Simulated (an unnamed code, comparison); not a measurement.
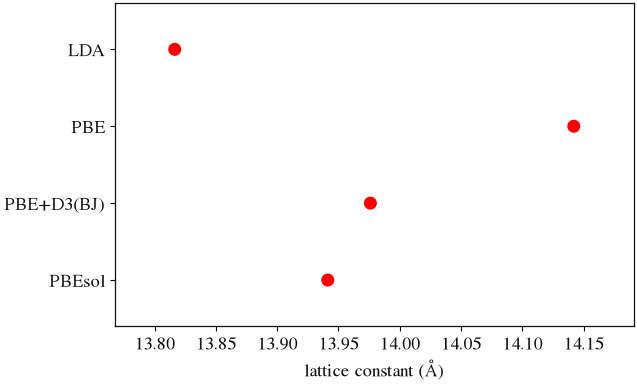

The plot gives the lattice constant a (R-3, standard setting, hexagonal axes) of Mo₈Ga₄₁ (rhombohedral Mo8Ga41 type), space group R-3 (No. 148) by several levels of theory; the measured value is left out.

Method: density functional and related methods for the ideal system with static nuclei, beside a published experiment (unnamed code).

The measurement: powder XRD refinement; crushed flux-grown single crystals.

Settings: LDA: 420 eV, k mesh 6×6×6, own relaxed cell; PBE: 420 eV, k mesh 6×6×6, own relaxed cell; PBE+D3(BJ): 420 eV, k mesh 6×6×6, own relaxed cell; PBEsol: 420 eV, k mesh 6×6×6, own relaxed cell.

Where does the measured value lie?

Answer. The measured value is 14.031 ± 0.002 Å. Nearest: PBE+D3(BJ). From nearest to farthest: PBE+D3(BJ) 13.98 (−0.4 %); PBEsol 13.94 (−0.6 %); PBE 14.14 (+0.8 %); LDA 13.82 (−1.5 %) (values in Å). The measurement lies within the span of the levels: LDA falls short and PBE overshoots, the usual pattern of over- and underbinding.

Note: about the measurement: measurement temperature not stated in passage; room temperature assumed; about the measurement and the calculation: same hexagonal-axes lattice constant of the R-3 phase; measured presumably at room temperature, computed with static nuclei.

Notes kept with the whole set of runs made for this paper; some concern runs or levels that aren't shown here:
- r2SCAN is not among the levels shown.

Wall-clock times with 49 atoms in the input, where recorded: PBE single point, 18 s; PBEsol cell relaxation, 19 min; PBE cell relaxation, 19 min; LDA cell relaxation, 19 min; PBE+D3(BJ) cell relaxation, 21 min. They ran on 8 threads of Intel Xeon Platinum 8375C (Ice Lake). This isn't a like-for-like benchmark. The hosts were shared, and the unnamed code was a development build.
